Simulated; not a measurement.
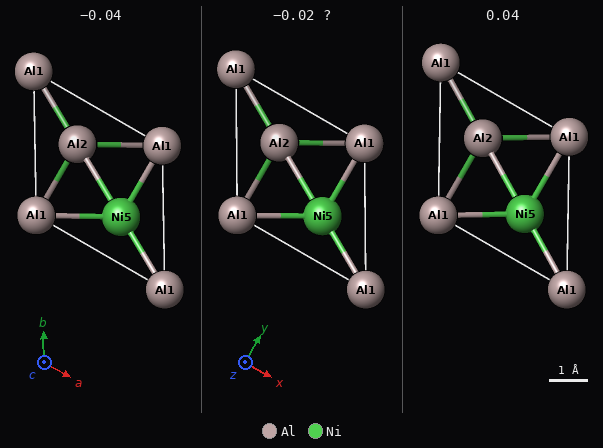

A crystal of Al3Ni2 (P-3m1): the cell is strained along y alone, with the atoms kept at their fractional coordinates. x, y and z are the Cartesian axes of the input. Style: ball-and-stick. Shown: the cell of the calculation, along the c axis.

Theory: DFT PBEsol, scalar-relativistic, plane waves, PAW. Set-up: plane-wave cutoff 420 eV; k-point mesh 12 × 12 × 10; occupations gaussian; smearing width 0.15 eV; no spin polarisation. Energies (free energies at the smearing named) are counted from the relaxed crystal.

| strain | ΔE (meV/atom) |
| --- | --- |
| −0.040 | 20.2 |
| −0.030 | 11.1 |
| −0.020 | ? |
| 0.000 | 0.0 |
| 0.010 | 1.1 |
| 0.020 | 4.3 |
| 0.030 | 9.4 |
| 0.040 | 16.3 |

Estimate the missing energy from the other rows, and compare with the calculation.

Answer. A straight line between the two neighbours gives 7.4 meV/atom. A cubic through the four nearest rows (−0.040, −0.030, 0.000, 0.010) gives, with Lagrange weights, (−0.3000)(20.2) + (1.0000)(11.1) + (0.5000)(0.0) + (−0.2000)(1.1) = 4.8 meV/atom. The calculation gives 4.8 meV/atom, so the cubic is right to the digits shown and the straight line 2.6 meV/atom too high, as the curve bends upwards here.

The whole profile:

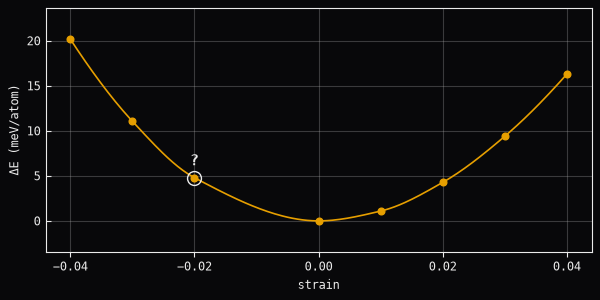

Time and hardware: 8 of the runs behind this (PBEsol single point; inputs of 5 atoms) took 22 to 43 s of wall time each (median 37 s), on one thread of Arm Neoverse V2. Launch command: `dft run input.yaml --threads 1 --pin off --max-ram 2560MiB --backend cpu --events-out ev --progress --plain --runs-dir out`. The hosts were shared, and the program was a development build.
